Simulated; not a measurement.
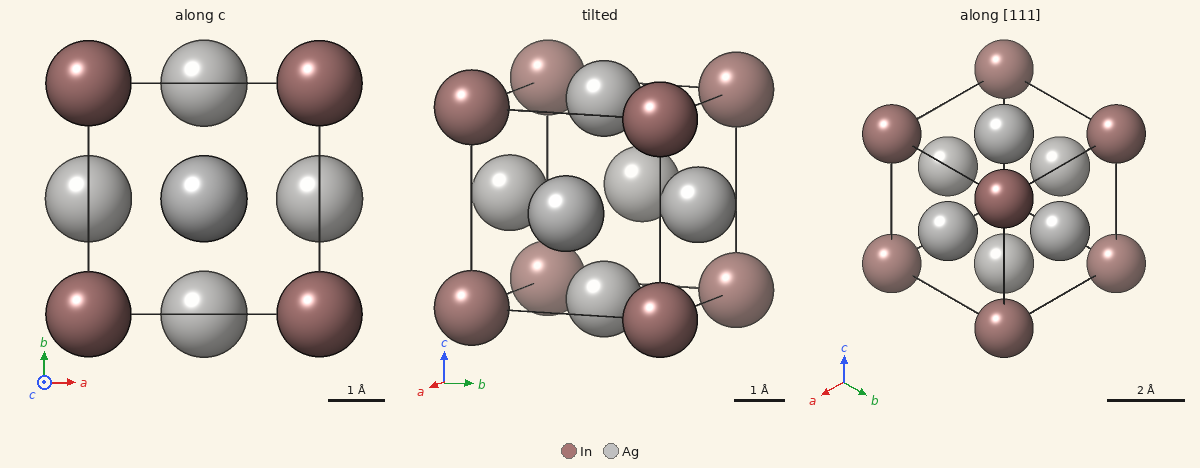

View along the c axis, slightly off an axis and along [111], drawn as a spheres-only model. The conventional unit cell is outlined; an atom on or near a face, edge or corner is repeated at each equivalent position.

The lattice constants are a = 4.144 Å, b = 4.144 Å, c = 4.144 Å, α = 90.00°, β = 90.00°, γ = 90.00°.

Count the atoms and give the formula.

Answer. InAg$_{3}$. The cell holds 1 In, 3 Ag, counting shared atoms by their share.

Which of the 230 space groups is it?

Answer. Pm-3m (No. 221), with In on 1a and Ag on 3c.

Which known structure type is this?

Answer. Cu₃Au (L1₂) type.

The initial geometry was a structure as deposited in the Crystallography Open Database. Earlier steps of the study may have refined or changed the cell and positions. The program was used for an electronic-structure calculation on it.

The PBEsol single point behind this (4 atoms in its input) took 0.99 s of wall time on 8 threads of Arm Neoverse V1, with a peak memory of 0.49 GiB. The host was shared, so the time is rough. The program was a development build.
